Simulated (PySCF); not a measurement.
# Density-of-states run, with input and output: MgRh

System: MgRh (2 atoms in the cell).
Method: Kohn-Sham DFT of a periodic cell in Gaussian orbitals, BLYP, DZVP-MOLOPT-SR/GTH-BLYP, no spin polarisation (PySCF 2.14.0).

The structure derives from an entry of the Crystallography Open Database.

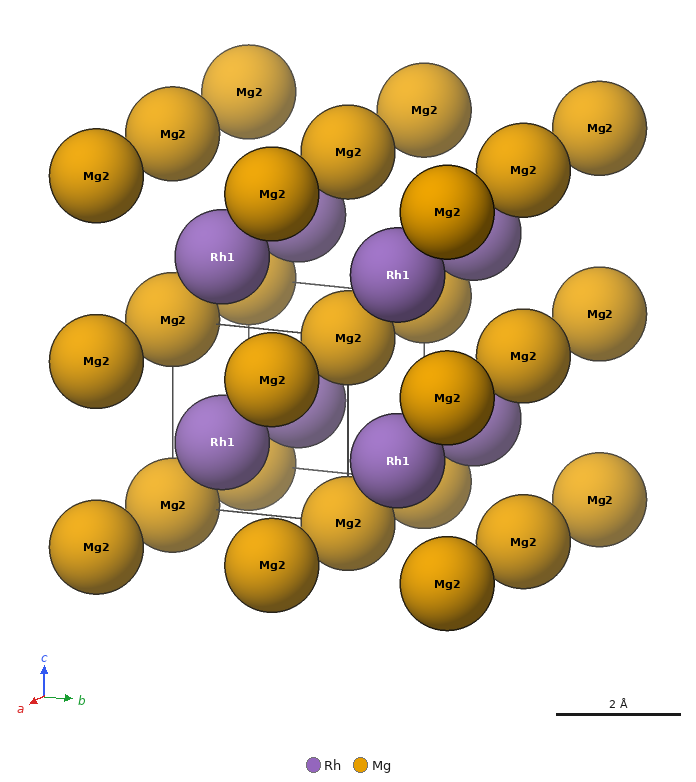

The input geometry (spheres-only view of the cell of the calculation, repeated 2 × 2 × 2, seen slightly off an axis; atoms are numbered from 1 in the order of the input).

## Summary

```csv
quantity,value
outcome,converged
space group (tolerance 0.01 Å),Pm-3m (221)
electrons treated,27
free energy,−4667.8804 eV
total energy,−4667.8682 eV
Fermi energy,11.902 eV
gap on the k-point mesh,none (metallic)
hardware,"2 threads of Arm Neoverse V2, 24 GiB of memory available, shared host"
wall time,36 s (CPU time 68 s)
peak memory,0.61 GiB
```

## Notes

The settings depart from the standard set-up of this series, which can bear on the numbers. Points of doubt noted for this run: coarse mesh; density mesh low for hard elements.

## The input
```python
import json
import numpy as np
from pyscf.pbc import gto, scf, dft, df

cell = gto.Cell()
cell.fromfile('MgRh.xyz')
cell.basis = {'Mg': 'DZVP-MOLOPT-SR-GTH-q10', 'Rh': 'DZVP-MOLOPT-SR-GTH-q17'}
cell.pseudo = {'Mg': 'GTH-BLYP-q10', 'Rh': 'GTH-BLYP-q17'}
cell.ke_cutoff = 70  # hartree
cell.exp_to_discard = 0.05
cell.precision = 1e-08
cell.space_group_symmetry = True
cell.symmorphic = False
cell.max_memory = 4900  # MB
cell.verbose = 4
cell.build()

res = {}
kpts = cell.make_kpts([4, 4, 4], space_group_symmetry=True, time_reversal_symmetry=True)
cell.space_group_symmetry = False  # the mesh holds the operations; no search on the supercells of the integral code
mf = dft.KRKS(cell, kpts, xc='blyp')
mf = mf.multigrid_numint()
mf = mf.smearing(sigma=0.00183747, method='fermi')  # hartree
mf.conv_tol = 1e-07
mf.max_cycle = 60

mf.kernel()
res.update(converged=bool(mf.converged), e_tot=mf.e_tot, nelec=cell.nelectron, nao=cell.nao, mesh=list(map(int, cell.mesh)), a=cell.lattice_vectors().tolist(), coords=cell.atom_coords().tolist(),
           mo_energy=[np.real(x).tolist() for x in mf.mo_energy], mo_occ=[np.real(x).tolist() for x in mf.mo_occ])
res.update(e_free=mf.e_free, e_zero=mf.e_zero)
res.update(kpts=kpts.kpts_scaled_ibz.tolist(), weights=kpts.weights_ibz.tolist())
res['parts'] = {k: float(np.real(v)) for k, v in mf.scf_summary.items() if np.isscalar(v)}
json.dump(res, open('results.json', 'w'))
if not mf.converged:
    raise SystemExit('SCF not converged')

print('levels (eV)')
for i, kp in enumerate(res['kpts'][:40]):
    print('k %7.4f %7.4f %7.4f  ' % tuple(kp), ' '.join('%.3f' % (x * 27.211386) for x in res['mo_energy'][i][:19]))

mf = mf.to_khf()  # unfold to the whole mesh
kpts = mf.kpts
# Mulliken populations
dm, s = np.asarray(mf.make_rdm1()), np.asarray(mf.get_ovlp())
sites = cell.aoslice_by_atom()[:, 2:]
tot = np.einsum('kij,kji->i', dm, s).real / len(kpts)
res['mulliken'] = [cell.atom_charge(i) - tot[a0:a1].sum() for i, (a0, a1) in enumerate(sites)]
print('Mulliken charges', np.round(res['mulliken'], 5))

# density of states, Gaussians of 0.15 eV
e = np.asarray(mf.mo_energy).real.reshape(1, -1) * 27.211386
ef = mf.get_fermi()
ef = np.max(ef) * 27.211386
x = np.arange(-15, 10.01, 0.1) + round(ef, 1)
dos = np.exp(-((x[:, None, None] - e) / 0.15) ** 2 / 2).sum(-1).T / (0.15 * np.sqrt(2 * np.pi) * len(kpts)) * 2
res.update(dos_e=x.tolist(), dos=dos.tolist())
for a, b in zip(x[::5], dos.T[::5]):
    print('%8.2f' % a, ' '.join('%9.4f' % y for y in b))
res['done'] = True
json.dump(res, open('results.json', 'w'))
```

## File MgRh.xyz
```
2
Lattice="3.0992000000 0.0000000000 0.0000000000 0.0000000000 3.0992000000 0.0000000000 0.0000000000 0.0000000000 3.0992000000" Properties=species:S:1:pos:R:3 pbc="T T T"
Rh     1.5496000000      1.5496000000      1.5496000000
Mg     0.0000000000      0.0000000000      0.0000000000
```

Command:
```bash
OMP_NUM_THREADS=2 python -u run.py > log
```

## What the program printed
```
UserWarning: Electron number 57 and spin 0 are not consistent in cell

  warnings.warn('Electron number %d and spin %d are not consistent '
UserWarning: Electron number 27 and spin 0 are not consistent in cell

  warnings.warn('Electron number %d and spin %d are not consistent '
Discarded 0 diffused primitive functions, 0 contracted functions
time reversal: False
k-points in IBZ                         weights
  0:  0.000000,  0.000000,  0.000000    1/64
  1:  0.500000,  0.000000,  0.000000    3/64
  2:  0.500000,  0.500000,  0.000000    3/64
  3:  0.500000,  0.500000,  0.500000    1/64
  4:  0.750000,  0.000000,  0.000000    6/64
  5:  0.750000,  0.500000,  0.000000    12/64
  6:  0.750000,  0.500000,  0.500000    6/64
  7:  0.750000,  0.750000,  0.000000    12/64
  8:  0.750000,  0.750000,  0.500000    12/64
  9:  0.750000,  0.750000,  0.750000    8/64

******** <class 'pyscf.pbc.scf.smearing.SmearingKsymAdaptedKRKS'> ********
method = SmearingKsymAdaptedKRKS
initial guess = minao
damping factor = 0
level_shift factor = 0
DIIS = <class 'pyscf.scf.diis.CDIIS'>
diis_start_cycle = 1
diis_space = 8
diis_damp = 0
SCF conv_tol = 1e-07
SCF conv_tol_grad = None
SCF max_cycles = 60
direct_scf = True
direct_scf_tol = 1e-13

******** PBC SCF flags ********
N kpts (BZ) = 64
N kpts (IBZ) = 10
Exchange divergence treatment (exxdiv) = ewald
    madelung (= occupied orbital energy shift) = 0.12111457527280392
    Total energy shift due to Ewald probe charge = -1/2 * Nelec*madelung = -1.63504676618
DF object = <pyscf.pbc.df.fft.FFTDF object>
XC functionals = blyp
small_rho_cutoff = 0
Uniform grid, mesh = [25 25 25]
Set gradient conv threshold to 0.000316228
nelec by numeric integration = 26.977501767960117
init E= -170.935887611586
    sigma = 0.00183747  Optimized mu = 0.677305648864  entropy = 0.536716180006
nelec by numeric integration = 26.981227657303293
    Total E(T) = -165.65814666516  Free energy = -165.659132865039  E0 = -165.658639765099
cycle= 1 E= -165.65814666516  delta_E= 5.28  |g|=   10  |ddm|=  761
    sigma = 0.00183747  Optimized mu = 0.277685986548  entropy = 0.169041870144
nelec by numeric integration = 26.978707161642838
    Total E(T) = -156.903972744943  Free energy = -156.904283354308  E0 = -156.904128049625
cycle= 2 E= -156.903972744943  delta_E= 8.75  |g|=  195  |ddm|=  749
    sigma = 0.00183747  Optimized mu = -0.316405357919  entropy = 0.50127974719
nelec by numeric integration = 26.99925301316953
    Total E(T) = -152.269729006594  Free energy = -152.270650093091  E0 = -152.270189549843
cycle= 3 E= -152.269729006594  delta_E= 4.63  |g|= 16.3  |ddm|= 1.16e+03
    sigma = 0.00183747  Optimized mu = 0.089012281483  entropy = 3.00817724725
nelec by numeric integration = 26.97693667121683
    Total E(T) = -167.699868330418  Free energy = -167.705395765865  E0 = -167.702632048141
cycle= 4 E= -167.699868330418  delta_E= -15.4  |g|= 5.87  |ddm|=  327
    sigma = 0.00183747  Optimized mu = 0.0846488320685  entropy = 2.96539063738
nelec by numeric integration = 26.978686415835494
    Total E(T) = -168.750054151042  Free energy = -168.755502967377  E0 = -168.752778559209
cycle= 5 E= -168.750054151042  delta_E= -1.05  |g|= 4.62  |ddm|=  503
    sigma = 0.00183747  Optimized mu = 0.121412862302  entropy = 2.71263513668
nelec by numeric integration = 26.979444196361058
    Total E(T) = -169.539739404408  Free energy = -169.544723790092  E0 = -169.54223159725
cycle= 6 E= -169.539739404408  delta_E= -0.79  |g|= 4.43  |ddm|=  215
    sigma = 0.00183747  Optimized mu = 0.13411744777  entropy = 2.37819840626
nelec by numeric integration = 26.979492087329564
    Total E(T) = -169.722815060715  Free energy = -169.727184928941  E0 = -169.724999994828
cycle= 7 E= -169.722815060715  delta_E= -0.183  |g|= 4.28  |ddm|= 53.8
    sigma = 0.00183747  Optimized mu = 0.17918123749  entropy = 1.5663427301
nelec by numeric integration = 26.979533020076925
    Total E(T) = -170.078453342202  Free energy = -170.081331449979  E0 = -170.079892396091
cycle= 8 E= -170.078453342202  delta_E= -0.356  |g|= 3.82  |ddm|=  121
    sigma = 0.00183747  Optimized mu = 0.227331913848  entropy = 0.887063127751
nelec by numeric integration = 26.979468274300267
    Total E(T) = -170.694588181193  Free energy = -170.696218133078  E0 = -170.695403157136
cycle= 9 E= -170.694588181193  delta_E= -0.616  |g|= 2.82  |ddm|=  191
    sigma = 0.00183747  Optimized mu = 0.393999384428  entropy = 0.248139174775
nelec by numeric integration = 26.98031420068426
    Total E(T) = -171.456929084247  Free energy = -171.457385032536  E0 = -171.457157058392
cycle= 10 E= -171.456929084247  delta_E= -0.762  |g|= 1.31  |ddm|=  302
    sigma = 0.00183747  Optimized mu = 0.44880431705  entropy = 0.242240872467
nelec by numeric integration = 26.979703541180932
    Total E(T) = -171.525731708347  Free energy = -171.526176818683  E0 = -171.525954263515
cycle= 11 E= -171.525731708347  delta_E= -0.0688  |g|= 0.602  |ddm|= 69.2
    sigma = 0.00183747  Optimized mu = 0.44032518538  entropy = 0.243144071655
nelec by numeric integration = 26.979749621906258
    Total E(T) = -171.535362645114  Free energy = -171.535809415051  E0 = -171.535586030082
cycle= 12 E= -171.535362645114  delta_E= -0.00963  |g|= 0.327  |ddm|= 15.4
    sigma = 0.00183747  Optimized mu = 0.434866891624  entropy = 0.24456889025
nelec by numeric integration = 26.979805595115863
    Total E(T) = -171.540908591915  Free energy = -171.541357979914  E0 = -171.541133285914
cycle= 13 E= -171.540908591915  delta_E= -0.00555  |g|= 0.0398  |ddm|= 4.17
    sigma = 0.00183747  Optimized mu = 0.436979197657  entropy = 0.244029415116
nelec by numeric integration = 26.979786121227317
    Total E(T) = -171.540989972171  Free energy = -171.5414383689  E0 = -171.541214170535
cycle= 14 E= -171.540989972171  delta_E= -8.14e-05  |g|= 0.00505  |ddm|= 0.233
    sigma = 0.00183747  Optimized mu = 0.4373986398  entropy = 0.243936382872
nelec by numeric integration = 26.97978473602288
    Total E(T) = -171.540991225705  Free energy = -171.54143945149  E0 = -171.541215338598
cycle= 15 E= -171.540991225705  delta_E= -1.25e-06  |g|= 0.000816  |ddm|= 0.16
    sigma = 0.00183747  Optimized mu = 0.437397950444  entropy = 0.243937617709
nelec by numeric integration = 26.97978470694562
    Total E(T) = -171.540991256682  Free energy = -171.541439484737  E0 = -171.541215370709
cycle= 16 E= -171.540991256682  delta_E= -3.1e-08  |g|= 9.71e-06  |ddm|= 0.0104
    sigma = 0.00183747  Optimized mu = 0.437397440021  entropy = 0.243937809025
```

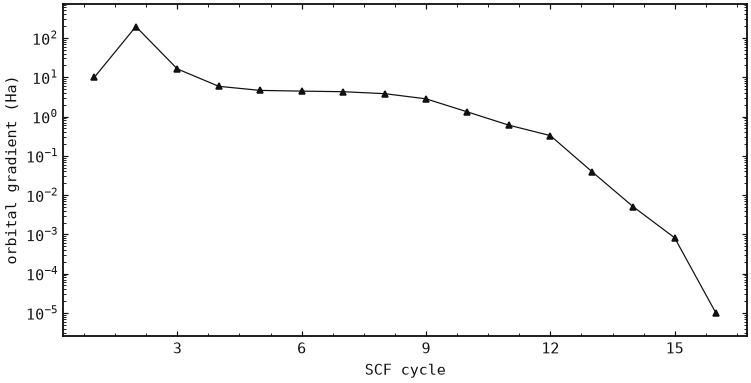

Convergence of the self-consistent field: orbital gradient against the SCF cycle. The residual comes down, with one marked jump up, by a factor of about 20, at step 2.

```
nelec by numeric integration = 26.979784716848936
    Total E(T) = -171.540991256342  Free energy = -171.541439484748  E0 = -171.541215370545
Extra cycle  E= -171.540991256342  delta_E= 3.4e-10  |g|= 1.49e-05  |ddm|= 0.00039
converged SCF energy = -171.540991256342
levels (eV)
k  0.0000  0.0000  0.0000   -69.936 -64.527 -34.789 -34.789 -34.789 -21.266 -21.266 -21.266 2.538 9.340 9.340 11.839 11.839 11.839 22.474 22.474 22.474 24.809 24.809
k  0.5000  0.0000  0.0000   -69.934 -64.125 -34.867 -34.781 -34.781 -21.517 -21.314 -21.314 5.857 7.843 9.997 11.053 11.053 11.928 13.570 27.982 27.982 31.271 31.271
k  0.5000  0.5000  0.0000   -69.929 -64.269 -34.859 -34.859 -34.776 -21.407 -21.407 -21.283 6.610 10.177 10.842 10.842 11.189 11.189 12.540 15.688 18.092 27.544 30.903
k  0.5000  0.5000  0.5000   -69.923 -64.077 -34.846 -34.846 -34.846 -21.494 -21.493 -21.493 8.235 8.236 8.236 12.586 12.586 17.235 17.250 17.250 17.398 20.318 20.319
k  0.7500  0.0000  0.0000   -69.935 -64.327 -34.828 -34.785 -34.785 -21.329 -21.284 -21.284 3.776 9.377 9.689 11.422 11.422 11.883 15.577 24.255 24.255 26.157 27.713
k  0.7500  0.5000  0.0000   -69.931 -64.144 -34.863 -34.821 -34.779 -21.461 -21.326 -21.289 6.235 8.733 10.459 11.026 11.120 11.542 13.318 19.319 21.617 27.781 31.561
k  0.7500  0.5000  0.5000   -69.926 -64.146 -34.852 -34.852 -34.813 -21.455 -21.454 -21.325 7.350 8.965 8.965 11.249 12.563 14.116 14.117 15.938 18.524 21.671 25.394
k  0.7500  0.7500  0.0000   -69.933 -64.190 -34.824 -34.824 -34.782 -21.358 -21.307 -21.280 4.867 9.681 9.992 11.007 11.455 11.508 15.478 17.737 25.635 27.765 29.465
k  0.7500  0.7500  0.5000   -69.929 -64.114 -34.858 -34.818 -34.815 -21.461 -21.347 -21.311 6.736 9.046 9.650 10.995 11.422 12.661 13.669 18.836 21.459 22.391 23.941
k  0.7500  0.7500  0.7500   -69.931 -64.156 -34.822 -34.820 -34.819 -21.328 -21.324 -21.324 5.721 9.903 9.903 11.079 11.079 11.521 16.872 16.872 19.640 28.250 28.891
Mulliken charges [ 1.20933 -1.20933]
   -3.10    0.0000
   -2.60    0.0000
   -2.10    0.0000
   -1.60    0.0000
   -1.10    0.0000
   -0.60    0.0000
   -0.10    0.0000
    0.40    0.0000
    0.90    0.0000
    1.40    0.0000
    1.90    0.0000
    2.40    0.0544
    2.90    0.0045
    3.40    0.0217
    3.90    0.3536
    4.40    0.0079
    4.90    0.9741
    5.40    0.0718
    5.90    0.6477
    6.40    0.7181
    6.90    0.5919
    7.40    0.4745
    7.90    0.2530
    8.40    0.2232
    8.90    2.0681
    9.40    1.2286
    9.90    3.1815
   10.40    1.0505
   10.90    4.1711
   11.40    5.7341
   11.90    1.1134
   12.40    0.7377
   12.90    0.3727
   13.40    1.1888
   13.90    0.6788
   14.40    0.1673
   14.90    0.0006
   15.40    1.1605
   15.90    0.6429
   16.40    0.0137
   16.90    1.3249
   17.40    0.3121
   17.90    0.6632
   18.40    0.3987
   18.90    0.9513
   19.40    1.0476
   19.90    0.1542
   20.40    0.2151
   20.90    0.0011
   21.40    1.3705
   21.90    0.3420
```

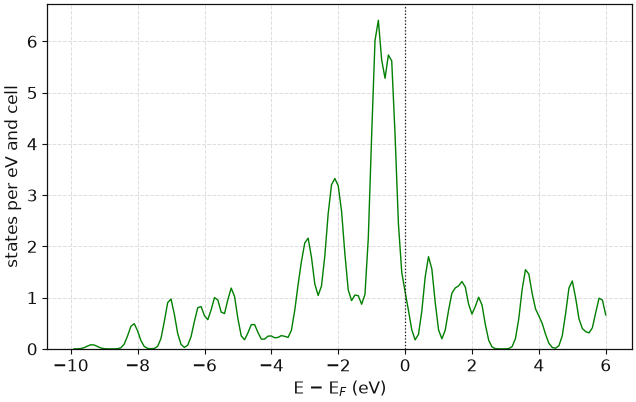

Density of states from the levels on the mesh of the run, whose fine structure reflects that mesh, with energies from the Fermi level of the run. At the top of the window the curve may fall because the computed bands end.
